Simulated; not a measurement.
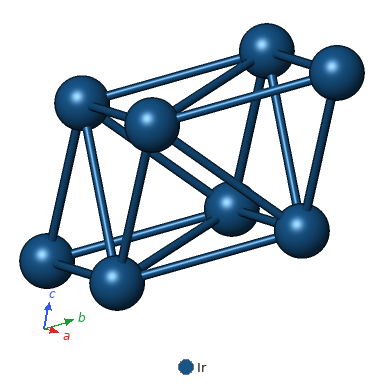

System: Ir, space group Fm-3m (No. 225). The picture shows the cell.

Structure:
```yaml
crystal:
  lattice:
    - [0.00000, 1.91970, 1.91970]
    - [1.91970, 0.00000, 1.91970]
    - [1.91970, 1.91970, 0.00000]
  atoms:
    - { symbol: Ir, position: [0.00000, 0.00000, 0.00000] }
```

Computed with an electronic-structure code: deformation of a crystal at fixed volume, lengths along the axis scaled against those across it, fractional coordinates fixed, by plane-wave density functional theory with PAW datasets, free energies less that of the undisturbed cell, pressure positive in compression; scalar-relativistic. Level: LDA, no spin polarisation.

- wave cutoff: 420 eV
- k mesh: 24×24×24
- occupations: Gaussian
- smearing width: 0.15 eV
- k shift: (0, 0, 0) (mesh steps)
- start: as given
- path: tetragonal
- axis direction: (0, 0, 1) (Cartesian unit vector)

Predict the energy change and pressure against relative axial ratio. The relative axial ratio takes the values 0.707, 0.850, 1.000, 1.200, 1.414.

The energy change is 684 meV/atom at relative axial ratio 0.707 and 1118 meV/atom at 1.414; the lowest computed point is at relative axial ratio 1.000 (0 meV/atom), and no other minimum shows. The pressure goes from 4.7 GPa at relative axial ratio 0.707 to 25.2 GPa at 1.414, not monotonically, with a low of −8.5 GPa at 1.000, and changes sign near 0.79 and 1.19.

```tsv
axial ratio relative to the start	energy change (meV/atom)	pressure (GPa)
0.707	684	4.7
0.850	257	-3.5
1.000	0	-8.5
1.200	357	0.4
1.414	1118	25.2
```

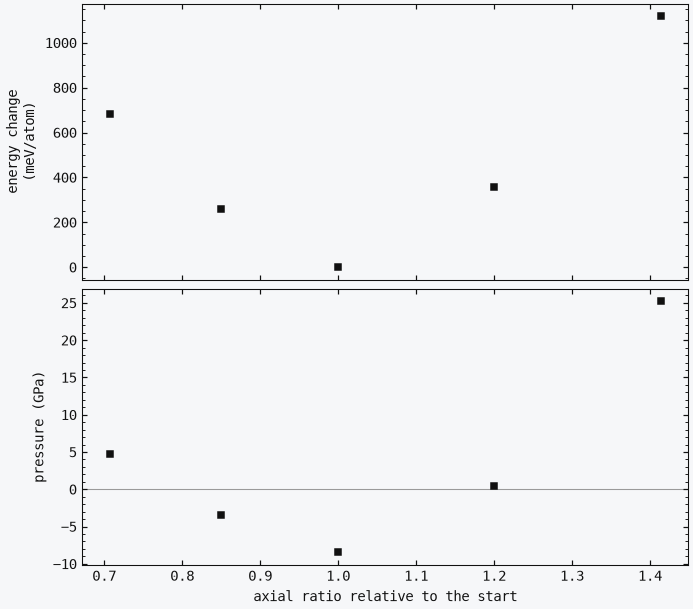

Limits of the calculation: reference crystal is not relaxed.

Timing: 5 of the runs behind this (LDA single point) took 4.3 to 13 s of wall time each (median 11 s), on one thread (processor not recorded). Launch command: `dft run input.yaml --threads 1 --pin off --max-ram 1228MiB --backend cpu --events-out ev --progress --plain --runs-dir out`. The program was a development build.
